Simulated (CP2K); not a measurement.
**Energy of Os along an even scaling of the cell**

System: Os (Fm-3m, 1 atom in the cell).
Method: Kohn-Sham DFT of a periodic cell, PBE, GTH-PBE with UZH-TZVP basis, no spin polarisation (CP2K 2026.2).

The 6 runs differ only in the geometry, by an even scaling of the cell at fixed fractional positions. The structure derives from an entry of the Crystallography Open Database.

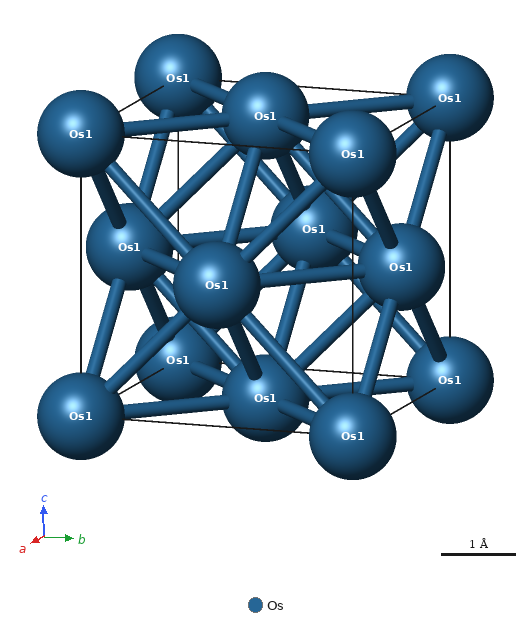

Figure 1. The structure of run 4 (ball-and-stick view of the cell 4 times as large as that of the calculation, set on its symmetry axes, seen slightly off an axis; atoms are numbered from 1 in the order of the input).

## Input of run 4
```
&GLOBAL
  PROJECT os_eos
  RUN_TYPE ENERGY_FORCE
  PRINT_LEVEL LOW
&END GLOBAL
&FORCE_EVAL
  METHOD QS
  STRESS_TENSOR ANALYTICAL
  &DFT
    BASIS_SET_FILE_NAME BASIS_MOLOPT_UZH
    POTENTIAL_FILE_NAME POTENTIAL_UZH
    WFN_RESTART_FILE_NAME previous-RESTART.kp
    &MGRID
      CUTOFF 450
      REL_CUTOFF 60
      NGRIDS 5
    &END MGRID
    &QS
      METHOD GPW
      EPS_DEFAULT 1.0E-10
    &END QS
    &KPOINTS
      SCHEME MONKHORST-PACK 12 12 12
      GAMMA_CENTERED T
      SYMMETRY T
      SYMMETRY_BACKEND SPGLIB
    &END KPOINTS
    &SCF
      SCF_GUESS RESTART
      EPS_SCF 1.0E-6
      MAX_SCF 100
      ADDED_MOS 11
      CHOLESKY OFF
      EPS_EIGVAL 1.0E-7
      &DIAGONALIZATION ON
        ALGORITHM STANDARD
      &END DIAGONALIZATION
      &MIXING ON
        METHOD BROYDEN_MIXING
        ALPHA 0.4
        BETA 1.5
        NBUFFER 8
      &END MIXING
      &SMEAR ON
        METHOD FERMI_DIRAC
        ELECTRONIC_TEMPERATURE 580.23
      &END SMEAR
    &END SCF
    &XC
      &XC_FUNCTIONAL PBE
      &END XC_FUNCTIONAL
    &END XC
    &PRINT
      &KPOINTS ON
      &END KPOINTS
      &MULLIKEN ON
        &EACH
          QS_SCF 0
          GEO_OPT 0
          CELL_OPT 0
          MD 0
        &END EACH
        ADD_LAST NUMERIC
      &END MULLIKEN
      &MO ON
        ENERGIES T
        OCCUPATION_NUMBERS T
        &EACH
          QS_SCF 0
          GEO_OPT 0
          CELL_OPT 0
          MD 0
        &END EACH
        ADD_LAST NUMERIC
      &END MO
    &END PRINT
  &END DFT
  &SUBSYS
    &CELL
      A 2.7688621042 0.0000000000 0.0000000000
      B 1.3844310521 2.3979049219 0.0000000000
      C 1.3844310521 0.7993016407 2.2607664411
      PERIODIC XYZ
    &END CELL
    &COORD
      Os  0.0000000000 0.0000000000 0.0000000000
    &END COORD
    &KIND Os
      BASIS_SET TZVP-MOLOPT-PBE-GTH-q16
      POTENTIAL GTH-PBE-q16
    &END KIND
    &PRINT
      &ATOMIC_COORDINATES ON
      &END ATOMIC_COORDINATES
      &CELL ON
      &END CELL
    &END PRINT
  &END SUBSYS
  &PRINT
    &FORCES ON
    &END FORCES
    &STRESS_TENSOR ON
    &END STRESS_TENSOR
  &END PRINT
&END FORCE_EVAL
```

Command:
```bash
OMP_NUM_THREADS=1 cp2k.psmp -i os_eos.inp -o os_eos.out
```

Lattice vectors (Å) and fractional positions of run 4:
```
   2.768862    0.000000    0.000000
   1.384431    2.397905    0.000000
   1.384431    0.799302    2.260766
Os  0.000000  0.000000  0.000000
```

Run 5 differs from it as follows:
```diff
-      A 2.7688621042 0.0000000000 0.0000000000
-      B 1.3844310521 2.3979049219 0.0000000000
-      C 1.3844310521 0.7993016407 2.2607664411
+      A 2.7868422321 0.0000000000 0.0000000000
+      B 1.3934211161 2.4134761694 0.0000000000
+      C 1.3934211161 0.8044920565 2.2754471541
```

## Results, with one run withheld

```tsv
run	volume per atom (Å³)	free energy per atom, from the lowest run given (meV)	pressure (GPa)
1	13.833	14.93	12.77
2	14.127	0.00	3.66
3	14.422	0.85	−4.43
4	15.010	42.99	−17.96
5	15.305	?	?
6	15.599	129.27	−28.57
```

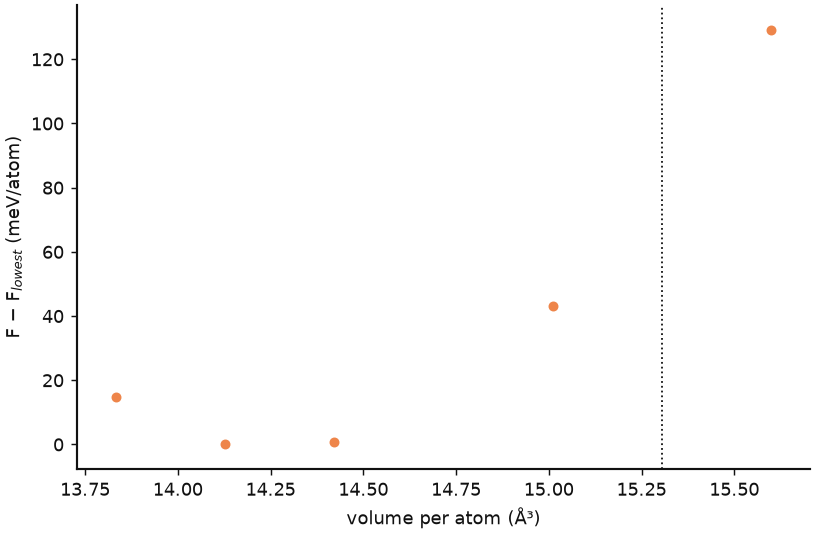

Figure 2. Free energy per atom of the runs given; the dotted line marks run 5.

Fit the runs given and predict run 5.

A cubic polynomial in V^(−2/3) (the Birch–Murnaghan form), fitted to the 5 runs given, misses them by at most 0.01 meV per atom. With x = V^(−2/3) − 0.16759 Å⁻², it reads F = 6.9975 − 6761.2 x + 1.3401e+06 x² + 3.6138e+06 x³ (meV per atom). At run 5 it gives 81.34 meV per atom, and the run itself gives 81.26. The slope of the fit gives a pressure −dF/dV of −23.59 GPa there, and the run prints −23.59 GPa. The fit has its minimum at 14.256 Å³ per atom, where V d²F/dV² gives 395 GPa: the bulk modulus at this level, since symmetry fixes the shape and the positions.

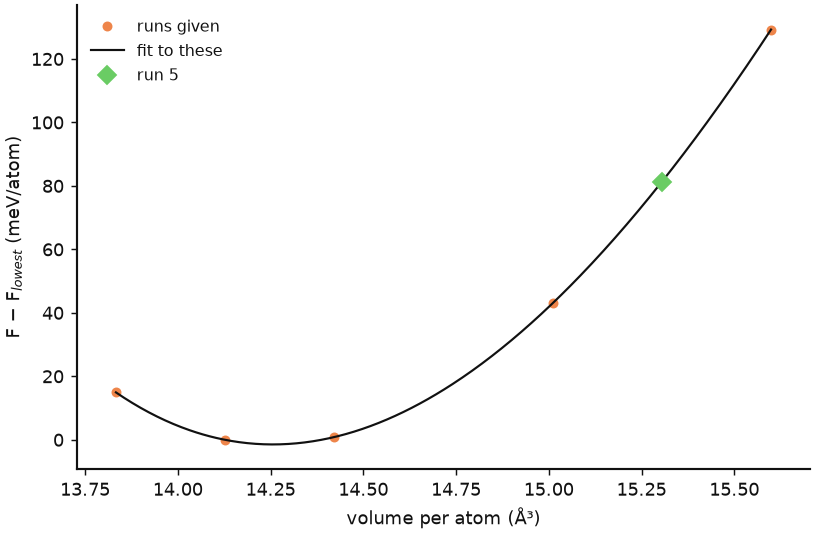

Figure 3. The fit and the withheld run.

## Some lines of the output (run 5)
```
[...]
 CELL| Volume [angstrom^3]:                                            15.304606
 CELL_REF| Volume [angstrom^3]:                                        15.304606
                        Smear method:                                FERMI_DIRAC
  Step     Update method      Time    Convergence         Total energy    Change
  Fermi energy:                                                 0.60473721146101
  Total energy:                                               -91.58461508484537
  Total energy (extrapolated to T->0):                        -91.58452945103762
 MO| E(Fermi):            0.604737 a.u.         16.455736 eV
 MO| Band gap:            0.146144 a.u.          3.976778 eV
 MO| Band gap:            0.134351 a.u.          3.655873 eV
 MO| Band gap:            0.115103 a.u.          3.132116 eV
```

Notes: Spin–orbit coupling is left out, which matters for Os.

Run times: 6 timed runs behind this (PBE single point) took 78 to 93 s of wall time each (median 83 s), on one thread of Arm Neoverse V1. The hosts were shared, so the times are rough.
